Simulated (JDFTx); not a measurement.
## Geometry relaxation, with input and output: Nb

The run: geometry relaxation of Nb (Im-3m, 1 atom in the cell). Method and program: Kohn-Sham DFT of a periodic cell, PBE, SG15-PBE-1.2, no spin polarisation (JDFTx 1.7.0 (patched build)).

The structure derives from an entry of the Crystallography Open Database.

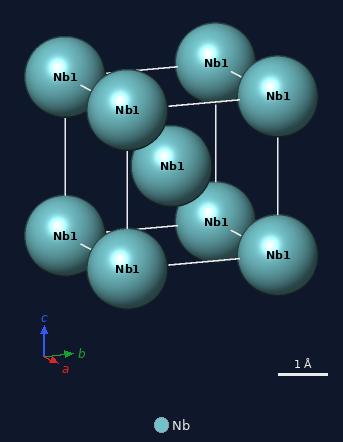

**Figure 1.** The structure as given in the input (spheres-only view of the cell 2 times as large as that of the calculation, set on its symmetry axes, seen slightly off an axis; atoms are numbered from 1 in the order of the input).

**Input**
```
lattice \
   -3.1444097851     3.1444097851     3.1444097851 \
    3.1444097851    -3.1444097851     3.1444097851 \
    3.1444097851     3.1444097851    -3.1444097851
coords-type Cartesian
ion Nb     0.0000000000     0.0000000000     0.0000000000 1

ion-species pseudo/Nb.upf
elec-cutoff 40
elec-ex-corr gga-PBE
kpoint-folding 11 11 11
elec-smearing Fermi 0.0018374661
elec-n-bands 12
electronic-SCF nIterations 100 energyDiffThreshold 1e-09
electronic-minimize nIterations 30 energyDiffThreshold 1e-7
forces-output-coords Cartesian
lattice-minimize nIterations 40 energyDiffThreshold 1e-6

dump-name run.$VAR
dump End Ecomponents EigStats BandEigs Kpoints Forces Stress ElecDensity KEdensity
```

Hardware: 1 thread of AMD EPYC (Zen 3), 200 GiB of memory available, shared host.

Launched with:
```bash
jdftx -c 1 -i Nb.in -o Nb.out
```

**Log**
```
*************** JDFTx 1.7.0 (patched build) ***************

Input parsed successfully to the following command list (including defaults):
[... the input with its defaults ...]

---------- Setting up symmetries ----------

Found 48 point-group symmetries of the bravais lattice
Found 48 space-group symmetries with basis
Applied RMS atom displacement 0 bohrs to make symmetries exact.

---------- Initializing the Grid ----------
R =
[     -3.14441      3.14441      3.14441  ]
[      3.14441     -3.14441      3.14441  ]
[      3.14441      3.14441     -3.14441  ]
unit cell volume = 124.359
G =
[ -6.11914e-18   0.999104   0.999104  ]
[   0.999104 -6.11914e-18   0.999104  ]
[   0.999104   0.999104 -6.11914e-18  ]
Minimum fftbox size, Smin = [  32  32  32  ]
Chosen fftbox size, S = [  32  32  32  ]

---------- Exchange Correlation functional ----------
Initalized PBE GGA exchange.
Initalized PBE GGA correlation.

---------- Setting up pseudopotentials ----------
Width of ionic core gaussian charges (only for fluid interactions / plotting) set to 0

Reading pseudopotential file 'pseudo/Nb.upf':
  'Nb' pseudopotential, 'PBE' functional
  Generated using ONCVPSP code by D. R. Hamann
  13 valence electrons, 0 orbitals, 6 projectors, 602 radial grid points, with lMax = 2
  Core radius for overlap checks: 1.46 bohrs.

Initialized 1 species with 1 total atoms.

Folded 1 k-points by 11x11x11 to 1331 k-points.

---------- Setting up k-points, bands, fillings ----------
Reduced to 56 k-points under symmetry.
Computing the number of bands and number of electrons
Calculating initial fillings.
nElectrons:  13.000000   nBands: 12   nStates: 56

----- Setting up reduced wavefunction bases (one per k-point) -----
average nbasis = 1502.391 , ideal nbasis = 1502.662

---------- Setting up ewald sum ----------
Optimum gaussian width for ewald sums = 1.963302 bohr.
Real space sum over 2197 unit cells with max indices [  6  6  6  ]
Reciprocal space sum over 2197 terms with max indices [  6  6  6  ]

---------- Allocating electronic variables ----------
Initializing wave functions:  (No orbitals for LCAO)  bandwidth-limited random numbers

--------- Lattice Minimization ---------

Setting the auxilliary hamiltonian equal to the subspace hamiltonian.

-------- Electronic minimization -----------
Will mix electronic density at each iteration.
	FillingsUpdate:  mu: +1.118202370  nElectrons: 13.000000
	FillingsUpdate:  mu: -0.176825615  nElectrons: 13.000000
SCF: Cycle:  0   F: -53.696296593607151   dF: -1.184e+01   |Residual|: 2.480e+00   |deigs|: 1.409e+00
	FillingsUpdate:  mu: +0.273835085  nElectrons: 13.000000
SCF: Cycle:  1   F: -54.970731540891521   dF: -1.274e+00   |Residual|: 1.460e+00   |deigs|: 5.517e-01
	FillingsUpdate:  mu: +0.771013462  nElectrons: 13.000000
SCF: Cycle:  2   F: -56.267366516327137   dF: -1.297e+00   |Residual|: 1.050e+00   |deigs|: 8.019e-01
	FillingsUpdate:  mu: +0.665643517  nElectrons: 13.000000
SCF: Cycle:  3   F: -57.033138510963013   dF: -7.658e-01   |Residual|: 2.244e-01   |deigs|: 2.618e-01
	FillingsUpdate:  mu: +0.624476808  nElectrons: 13.000000
SCF: Cycle:  4   F: -57.059382982982427   dF: -2.624e-02   |Residual|: 1.005e-01   |deigs|: 8.372e-02
	FillingsUpdate:  mu: +0.637977301  nElectrons: 13.000000
SCF: Cycle:  5   F: -57.068871162021779   dF: -9.488e-03   |Residual|: 3.700e-02   |deigs|: 2.592e-02
	FillingsUpdate:  mu: +0.639217127  nElectrons: 13.000000
SCF: Cycle:  6   F: -57.069327748581927   dF: -4.566e-04   |Residual|: 2.479e-02   |deigs|: 2.685e-03
	FillingsUpdate:  mu: +0.642808228  nElectrons: 13.000000
SCF: Cycle:  7   F: -57.069601584094954   dF: -2.738e-04   |Residual|: 1.058e-02   |deigs|: 7.856e-03
	FillingsUpdate:  mu: +0.641735256  nElectrons: 13.000000
SCF: Cycle:  8   F: -57.069665723262837   dF: -6.414e-05   |Residual|: 1.030e-03   |deigs|: 2.327e-03
	FillingsUpdate:  mu: +0.641729624  nElectrons: 13.000000
SCF: Cycle:  9   F: -57.069666277382353   dF: -5.541e-07   |Residual|: 9.553e-04   |deigs|: 1.920e-05
	FillingsUpdate:  mu: +0.641543394  nElectrons: 13.000000
SCF: Cycle: 10   F: -57.069667170704598   dF: -8.933e-07   |Residual|: 2.993e-04   |deigs|: 3.278e-04
	FillingsUpdate:  mu: +0.641574150  nElectrons: 13.000000
SCF: Cycle: 11   F: -57.069667219447332   dF: -4.874e-08   |Residual|: 1.103e-04   |deigs|: 5.081e-05
	FillingsUpdate:  mu: +0.641582343  nElectrons: 13.000000
SCF: Cycle: 12   F: -57.069667222414481   dF: -2.967e-09   |Residual|: 6.558e-05   |deigs|: 1.498e-05
	FillingsUpdate:  mu: +0.641581625  nElectrons: 13.000000
SCF: Cycle: 13   F: -57.069667223283709   dF: -8.692e-10   |Residual|: 4.094e-05   |deigs|: 7.870e-06
	FillingsUpdate:  mu: +0.641580149  nElectrons: 13.000000
SCF: Cycle: 14   F: -57.069667223608327   dF: -3.246e-10   |Residual|: 2.862e-05   |deigs|: 7.228e-06
SCF: Converged (|Delta E|<1.000000e-09 for 2 iters).

Setting wave functions to eigenvectors of Hamiltonian
# Lattice vectors:
R =
[     -3.14441      3.14441      3.14441  ]
[      3.14441     -3.14441      3.14441  ]
[      3.14441      3.14441     -3.14441  ]
unit cell volume = 124.359

# Strain tensor in Cartesian coordinates:
[            0            0            0  ]
[            0            0            0  ]
[            0            0            0  ]

# Stress tensor in Cartesian coordinates [Eh/a0^3]:
[  7.55588e-05            0            0  ]
[            0  7.55588e-05            0  ]
[            0            0  7.55588e-05  ]

# Ionic positions in cartesian coordinates:
ion Nb   0.000000000000000   0.000000000000000   0.000000000000000 1

# Forces in Cartesian coordinates:
force Nb  -0.000000000000000  -0.000000000000000  -0.000000000000000 1

# Energy components:
   Eewald =      -48.8987198711600541
       EH =        7.6228462399581609
     Eloc =      -32.3939862149283684
      Enl =        5.5156961861358313
      Exc =       -6.8737498860300681
       KE =       17.9587854819862471
-------------------------------------
     Etot =      -57.0691280640382601
       TS =        0.0005391595700668
-------------------------------------
        F =      -57.0696672236083273

LatticeMinimize: Iter:   0  F: -57.069667223608327  |grad|_K:  3.261e-03

-------- Electronic minimization -----------
Will mix electronic density at each iteration.
	FillingsUpdate:  mu: +0.641580149  nElectrons: 13.000000
	FillingsUpdate:  mu: +0.642728046  nElectrons: 13.000000
SCF: Cycle:  0   F: -57.069671777426947   dF: -5.975e-06   |Residual|: 2.600e-03   |deigs|: 2.225e-05
	FillingsUpdate:  mu: +0.642486469  nElectrons: 13.000000
SCF: Cycle:  1   F: -57.069676810187360   dF: -5.033e-06   |Residual|: 9.760e-04   |deigs|: 4.959e-04
	FillingsUpdate:  mu: +0.642398293  nElectrons: 13.000000
SCF: Cycle:  2   F: -57.069677327247490   dF: -5.171e-07   |Residual|: 2.103e-04   |deigs|: 1.989e-04
	FillingsUpdate:  mu: +0.642421758  nElectrons: 13.000000
SCF: Cycle:  3   F: -57.069677354621952   dF: -2.737e-08   |Residual|: 4.638e-05   |deigs|: 3.658e-05
	FillingsUpdate:  mu: +0.642420922  nElectrons: 13.000000
SCF: Cycle:  4   F: -57.069677358566892   dF: -3.945e-09   |Residual|: 6.707e-06   |deigs|: 4.714e-06
	FillingsUpdate:  mu: +0.642420726  nElectrons: 13.000000
SCF: Cycle:  5   F: -57.069677359523695   dF: -9.568e-10   |Residual|: 7.207e-06   |deigs|: 3.568e-06
	FillingsUpdate:  mu: +0.642421077  nElectrons: 13.000000
SCF: Cycle:  6   F: -57.069677359813255   dF: -2.896e-10   |Residual|: 2.292e-06   |deigs|: 4.818e-06
SCF: Converged (|Delta E|<1.000000e-09 for 2 iters).

Setting wave functions to eigenvectors of Hamiltonian
LatticeMinimize: 	Wolfe criterion not satisfied: alpha: 1  (E-E0)/|gdotd0|: -0.953412  gdotd/gdotd0: 0.909241 (taking cubic step)

-------- Electronic minimization -----------
Will mix electronic density at each iteration.
	FillingsUpdate:  mu: +0.642421077  nElectrons: 13.000000
	FillingsUpdate:  mu: +0.644715884  nElectrons: 13.000000
SCF: Cycle:  0   F: -57.069676882231541   dF: -2.840e-05   |Residual|: 5.255e-03   |deigs|: 1.287e-05
	FillingsUpdate:  mu: +0.644249675  nElectrons: 13.000000
SCF: Cycle:  1   F: -57.069692853592827   dF: -1.597e-05   |Residual|: 2.007e-03   |deigs|: 9.661e-04
	FillingsUpdate:  mu: +0.644060034  nElectrons: 13.000000
SCF: Cycle:  2   F: -57.069694792621192   dF: -1.939e-06   |Residual|: 3.327e-04   |deigs|: 4.266e-04
	FillingsUpdate:  mu: +0.644110937  nElectrons: 13.000000
SCF: Cycle:  3   F: -57.069694870288309   dF: -7.767e-08   |Residual|: 1.136e-04   |deigs|: 8.889e-05
	FillingsUpdate:  mu: +0.644105472  nElectrons: 13.000000
SCF: Cycle:  4   F: -57.069694878493742   dF: -8.205e-09   |Residual|: 2.343e-05   |deigs|: 1.464e-05
	FillingsUpdate:  mu: +0.644103642  nElectrons: 13.000000
SCF: Cycle:  5   F: -57.069694879689280   dF: -1.196e-09   |Residual|: 9.766e-06   |deigs|: 4.157e-06
	FillingsUpdate:  mu: +0.644103333  nElectrons: 13.000000
SCF: Cycle:  6   F: -57.069694879961361   dF: -2.721e-10   |Residual|: 2.877e-06   |deigs|: 2.182e-06
	FillingsUpdate:  mu: +0.644103831  nElectrons: 13.000000
SCF: Cycle:  7   F: -57.069694880047329   dF: -8.597e-11   |Residual|: 1.254e-06   |deigs|: 2.272e-06
SCF: Converged (|Delta E|<1.000000e-09 for 2 iters).

Setting wave functions to eigenvectors of Hamiltonian
# Lattice vectors:
R =
[     -3.14085      3.14085      3.14085  ]
[      3.14085     -3.14085      3.14085  ]
[      3.14085      3.14085     -3.14085  ]
unit cell volume = 123.938

# Strain tensor in Cartesian coordinates:
[  -0.00113116            0            0  ]
[            0  -0.00113116            0  ]
[            0            0  -0.00113116  ]

# Stress tensor in Cartesian coordinates [Eh/a0^3]:
[  5.58612e-05            0            0  ]
[            0  5.58612e-05            0  ]
[            0            0  5.58612e-05  ]

# Ionic positions in cartesian coordinates:
ion Nb   0.000000000000000   0.000000000000000   0.000000000000000 1

# Forces in Cartesian coordinates:
force Nb  -0.000000000000000   0.000000000000000  -0.000000000000000 1

# Energy components:
   Eewald =      -48.9540946507385542
       EH =        7.6020661203419362
     Eloc =      -32.3215599793356319
      Enl =        5.5159196086999582
      Exc =       -6.8756337660195248
       KE =       17.9641492791055910
-------------------------------------
     Etot =      -57.0691533879462085
       TS =        0.0005414921011184
-------------------------------------
        F =      -57.0696948800473294

LatticeMinimize: Iter:   1  F: -57.069694880047329  |grad|_K:  2.402e-03  alpha:  3.000e+00  linmin: -1.000e+00

-------- Electronic minimization -----------
Will mix electronic density at each iteration.
	FillingsUpdate:  mu: +0.644103831  nElectrons: 13.000000
	FillingsUpdate:  mu: +0.653392000  nElectrons: 13.000000
SCF: Cycle:  0   F: -57.069444061828044   dF: -4.757e-04   |Residual|: 2.125e-02   |deigs|: 6.880e-05
	FillingsUpdate:  mu: +0.651541532  nElectrons: 13.000000
SCF: Cycle:  1   F: -57.069699108323775   dF: -2.550e-04   |Residual|: 7.943e-03   |deigs|: 3.864e-03
	FillingsUpdate:  mu: +0.650782892  nElectrons: 13.000000
SCF: Cycle:  2   F: -57.069726989286622   dF: -2.788e-05   |Residual|: 1.415e-03   |deigs|: 1.711e-03
	FillingsUpdate:  mu: +0.650972661  nElectrons: 13.000000
SCF: Cycle:  3   F: -57.069727942305413   dF: -9.530e-07   |Residual|: 2.382e-04   |deigs|: 3.096e-04
	FillingsUpdate:  mu: +0.650948251  nElectrons: 13.000000
SCF: Cycle:  4   F: -57.069728027266535   dF: -8.496e-08   |Residual|: 4.881e-05   |deigs|: 5.459e-05
	FillingsUpdate:  mu: +0.650948395  nElectrons: 13.000000
SCF: Cycle:  5   F: -57.069728035294652   dF: -8.028e-09   |Residual|: 1.598e-05   |deigs|: 3.488e-06
	FillingsUpdate:  mu: +0.650949267  nElectrons: 13.000000
SCF: Cycle:  6   F: -57.069728036699843   dF: -1.405e-09   |Residual|: 7.787e-06   |deigs|: 1.060e-06
	FillingsUpdate:  mu: +0.650950041  nElectrons: 13.000000
SCF: Cycle:  7   F: -57.069728037052251   dF: -3.524e-10   |Residual|: 2.353e-06   |deigs|: 1.858e-06
	FillingsUpdate:  mu: +0.650949795  nElectrons: 13.000000
SCF: Cycle:  8   F: -57.069728037135754   dF: -8.350e-11   |Residual|: 3.212e-06   |deigs|: 9.229e-07
SCF: Converged (|Delta E|<1.000000e-09 for 2 iters).

Setting wave functions to eigenvectors of Hamiltonian
# Lattice vectors:
R =
[     -3.13129      3.13129      3.13129  ]
[      3.13129     -3.13129      3.13129  ]
[      3.13129      3.13129     -3.13129  ]
unit cell volume = 122.809

# Strain tensor in Cartesian coordinates:
[  -0.00417306            0            0  ]
[            0  -0.00417306            0  ]
[            0            0  -0.00417306  ]

# Stress tensor in Cartesian coordinates [Eh/a0^3]:
[  2.53014e-06            0            0  ]
[            0  2.53014e-06            0  ]
[            0            0  2.53014e-06  ]

# Ionic positions in cartesian coordinates:
ion Nb   0.000000000000000   0.000000000000000   0.000000000000000 1

# Forces in Cartesian coordinates:
force Nb  -0.000000000000000  -0.000000000000000   0.000000000000000 1

# Energy components:
   Eewald =      -49.1036321326216481
       EH =        7.5462289914685572
     Eloc =      -32.1263149278645130
      Enl =        5.5164654184229116
      Exc =       -6.8807570208608944
       KE =       17.9788298476983712
-------------------------------------
     Etot =      -57.0691798237572172
       TS =        0.0005482133785370
-------------------------------------
        F =      -57.0697280371357536

LatticeMinimize: Iter:   2  F: -57.069728037135754  |grad|_K:  1.078e-04  alpha:  1.000e+00  linmin: -1.000e+00

-------- Electronic minimization -----------
Will mix electronic density at each iteration.
	FillingsUpdate:  mu: +0.650949795  nElectrons: 13.000000
	FillingsUpdate:  mu: +0.651354770  nElectrons: 13.000000
SCF: Cycle:  0   F: -57.069727410263241   dF: -7.372e-07   |Residual|: 9.120e-04   |deigs|: 9.884e-07
	FillingsUpdate:  mu: +0.651271472  nElectrons: 13.000000
SCF: Cycle:  1   F: -57.069728034229946   dF: -6.240e-07   |Residual|: 3.433e-04   |deigs|: 1.731e-04
	FillingsUpdate:  mu: +0.651241138  nElectrons: 13.000000
SCF: Cycle:  2   F: -57.069728098017364   dF: -6.379e-08   |Residual|: 7.528e-05   |deigs|: 6.933e-05
	FillingsUpdate:  mu: +0.651249236  nElectrons: 13.000000
SCF: Cycle:  3   F: -57.069728101431728   dF: -3.414e-09   |Residual|: 1.608e-05   |deigs|: 1.268e-05
	FillingsUpdate:  mu: +0.651248963  nElectrons: 13.000000
SCF: Cycle:  4   F: -57.069728101939994   dF: -5.083e-10   |Residual|: 2.475e-06   |deigs|: 1.427e-06
	FillingsUpdate:  mu: +0.651248889  nElectrons: 13.000000
SCF: Cycle:  5   F: -57.069728102059884   dF: -1.199e-10   |Residual|: 2.592e-06   |deigs|: 7.774e-07
SCF: Converged (|Delta E|<1.000000e-09 for 2 iters).

Setting wave functions to eigenvectors of Hamiltonian
# Lattice vectors:
R =
[     -3.13087      3.13087      3.13087  ]
[      3.13087     -3.13087      3.13087  ]
[      3.13087      3.13087     -3.13087  ]
unit cell volume = 122.76

# Strain tensor in Cartesian coordinates:
[  -0.00430498            0            0  ]
[            0  -0.00430498            0  ]
[            0            0  -0.00430498  ]

# Stress tensor in Cartesian coordinates [Eh/a0^3]:
[  1.37982e-07            0            0  ]
[            0  1.37982e-07            0  ]
[            0            0  1.37982e-07  ]

# Ionic positions in cartesian coordinates:
ion Nb   0.000000000000000   0.000000000000000   0.000000000000000 1

# Forces in Cartesian coordinates:
force Nb  -0.000000000000000   0.000000000000000   0.000000000000000 1

# Energy components:
   Eewald =      -49.1101378778300699
       EH =        7.5438056107238056
     Eloc =      -32.1178258492867528
      Enl =        5.5164854928511744
      Exc =       -6.8809805434019404
       KE =       17.9794735783331916
-------------------------------------
     Etot =      -57.0691795886105879
       TS =        0.0005485134492928
-------------------------------------
        F =      -57.0697281020598837

LatticeMinimize: Iter:   3  F: -57.069728102059884  |grad|_K:  5.878e-06  alpha:  1.000e+00  linmin: -1.000e+00

-------- Electronic minimization -----------
Will mix electronic density at each iteration.
	FillingsUpdate:  mu: +0.651248889  nElectrons: 13.000000
	FillingsUpdate:  mu: +0.651269820  nElectrons: 13.000000
SCF: Cycle:  0   F: -57.069728099274307   dF: -8.130e-10   |Residual|: 1.141e-05   |deigs|: 7.453e-07
	FillingsUpdate:  mu: +0.651268461  nElectrons: 13.000000
SCF: Cycle:  1   F: -57.069728101441555   dF: -2.167e-09   |Residual|: 4.036e-05   |deigs|: 3.070e-06
	FillingsUpdate:  mu: +0.651269215  nElectrons: 13.000000
SCF: Cycle:  2   F: -57.069728101028481   dF: +4.131e-10   |Residual|: 4.814e-05   |deigs|: 1.905e-06
	FillingsUpdate:  mu: +0.651265815  nElectrons: 13.000000
SCF: Cycle:  3   F: -57.069728102158713   dF: -1.130e-09   |Residual|: 1.974e-05   |deigs|: 7.452e-06
	FillingsUpdate:  mu: +0.651265997  nElectrons: 13.000000
SCF: Cycle:  4   F: -57.069728102160596   dF: -1.883e-12   |Residual|: 1.900e-05   |deigs|: 5.199e-07
	FillingsUpdate:  mu: +0.651265807  nElectrons: 13.000000
SCF: Cycle:  5   F: -57.069728102215230   dF: -5.463e-11   |Residual|: 1.674e-05   |deigs|: 2.000e-06
SCF: Converged (|Delta E|<1.000000e-09 for 2 iters).

Setting wave functions to eigenvectors of Hamiltonian
# Lattice vectors:
R =
[     -3.13085      3.13085      3.13085  ]
[      3.13085     -3.13085      3.13085  ]
[      3.13085      3.13085     -3.13085  ]
unit cell volume = 122.757

# Strain tensor in Cartesian coordinates:
[  -0.00431178            0            0  ]
[            0  -0.00431178            0  ]
[            0            0  -0.00431178  ]

# Stress tensor in Cartesian coordinates [Eh/a0^3]:
[   -2.296e-07            0            0  ]
[            0   -2.296e-07            0  ]
[            0            0   -2.296e-07  ]

# Ionic positions in cartesian coordinates:
ion Nb   0.000000000000000   0.000000000000000   0.000000000000000 1

# Forces in Cartesian coordinates:
force Nb  -0.000000000000000  -0.000000000000000  -0.000000000000000 1

# Energy components:
   Eewald =      -49.1104734285308027
       EH =        7.5436358926993057
     Eloc =      -32.1172808063415829
      Enl =        5.5164713026723380
      Exc =       -6.8809833696278835
       KE =       17.9794508221384319
-------------------------------------
     Etot =      -57.0691795869901881
       TS =        0.0005485152250440
-------------------------------------
        F =      -57.0697281022152296

LatticeMinimize: Iter:   4  F: -57.069728102215230  |grad|_K:  9.780e-06  alpha:  1.000e+00  linmin:  1.000e+00
LatticeMinimize: Converged (|Delta F|<1.000000e-06 for 2 iters).

Dumping 'run.eigStats' ...
	eMin: -1.345710 at state 0 ( [ +0.000000 +0.000000 +0.000000 ] spin 0 )
	HOMO: +0.650689 at state 24 ( [ +0.090909 +0.181818 -0.181818 ] spin 0 )
	mu  : +0.651266
	LUMO: +0.652888 at state 6 ( [ +0.000000 +0.090909 +0.090909 ] spin 0 )
	eMax: +1.290345 at state 47 ( [ +0.272727 +0.272727 -0.272727 ] spin 0 )
	HOMO-LUMO gap: +0.002199
	Optical gap  : +0.003781 at state 6 ( [ +0.000000 +0.090909 +0.090909 ] spin 0 )
Done!
```

**Trajectory as extended XYZ (Å, eV, eV/Å), 5 frames, from step=0 to step=4**
```
1
Lattice="-1.6640 1.6640 1.6640 1.6640 -1.6640 1.6640 1.6640 1.6640 -1.6640" Properties=species:S:1:pos:R:3:forces:R:3 step=0 energy=-1552.94476
Nb    0.0000    0.0000    0.0000    0.0000   0.0000   0.0000
1
Lattice="-1.6621 1.6621 1.6621 1.6621 -1.6621 1.6621 1.6621 1.6621 -1.6621" Properties=species:S:1:pos:R:3:forces:R:3 step=1 energy=-1552.94551
Nb    0.0000    0.0000    0.0000    0.0000   0.0000   0.0000
1
Lattice="-1.6570 1.6570 1.6570 1.6570 -1.6570 1.6570 1.6570 1.6570 -1.6570" Properties=species:S:1:pos:R:3:forces:R:3 step=2 energy=-1552.94641
Nb    0.0000    0.0000    0.0000    0.0000   0.0000   0.0000
1
Lattice="-1.6568 1.6568 1.6568 1.6568 -1.6568 1.6568 1.6568 1.6568 -1.6568" Properties=species:S:1:pos:R:3:forces:R:3 step=3 energy=-1552.94641
Nb    0.0000    0.0000    0.0000    0.0000   0.0000   0.0000
1
Lattice="-1.6568 1.6568 1.6568 1.6568 -1.6568 1.6568 1.6568 1.6568 -1.6568" Properties=species:S:1:pos:R:3:forces:R:3 step=4 energy=-1552.94641
Nb    0.0000    0.0000    0.0000    0.0000   0.0000   0.0000
```

**Results in brief**

| quantity | value |
| --- | --- |
| outcome | converged |
| space group (tolerance 0.01 Å) | Im-3m (229) |
| electrons treated | 13 |
| free energy | −1552.9464 eV |
| Fermi energy | 17.722 eV |
| gap on the k-point mesh | none (metallic) |
| pressure | 0.01 GPa |
| final volume | 18.19 Å³ |
| largest force (length of the vector) at the end | under 0.001 eV/Å |
| final cell | a = 2.870 Å, b = 2.870 Å, c = 2.870 Å, α = 109.47°, β = 109.47°, γ = 109.47° |
| wall time | 1.9 min |
| peak memory | 0.07 GiB |
